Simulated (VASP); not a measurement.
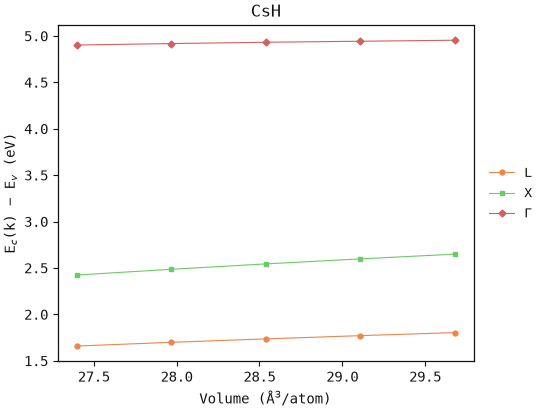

Lowest conduction level at each named k point, counted from the valence-band top at L.

System: rocksalt CsH, space group Fm-3m, 2 atoms in the primitive cell. The cell is scaled uniformly. Level of theory: LDA, VASP PAW LDA potentials, release 64 (Cs_sv, H), no spin polarisation, no spin-orbit coupling, 6×6×6 k mesh, 520 eV cutoff, Gaussian smearing of 0.02 eV; code VASP 6.6.1.

Q: How does each level move from 27.40 Å³/atom to 29.68 Å³/atom?

A: L rises by 0.14 eV, X rises by 0.23 eV and Γ rises by 0.05 eV.

Q: What are the deformation potentials dE/d ln V?

A: Straight lines against ln V have slopes of +1.8 eV at L, +2.8 eV at X and +0.6 eV at Γ.

Q: Which of these conduction levels is lowest, and does that change?

A: The lowest is the one at L, over the whole range, so among these points the gap stays direct.

The values:
| volume | L (eV) | X (eV) | Γ (eV) | pressure (GPa) |
| --- | --- | --- | --- | --- |
| 27.40 Å³/atom | 1.66 | 2.42 | 4.90 | 0.5 |
| 27.97 Å³/atom | 1.70 | 2.49 | 4.92 | 0.2 |
| 28.54 Å³/atom | 1.74 | 2.54 | 4.93 | 0.0 |
| 29.11 Å³/atom | 1.77 | 2.60 | 4.94 | −0.3 |
| 29.68 Å³/atom | 1.80 | 2.65 | 4.95 | −0.5 |

Spin-orbit coupling is left out, which matters for Cs. LDA, GGA and most meta-GGA functionals understate gaps.

Timing: 3 timed runs behind this (LDA equation of state; inputs of 2 atoms) took 5.1 to 8.6 s of wall time each, on one MPI rank of Intel Xeon Platinum 8259CL (Skylake/Cascade Lake). Launch command: `mpirun -np 1 vasp_std > vasp.out`. The hosts were shared with other jobs, which can slow a run.
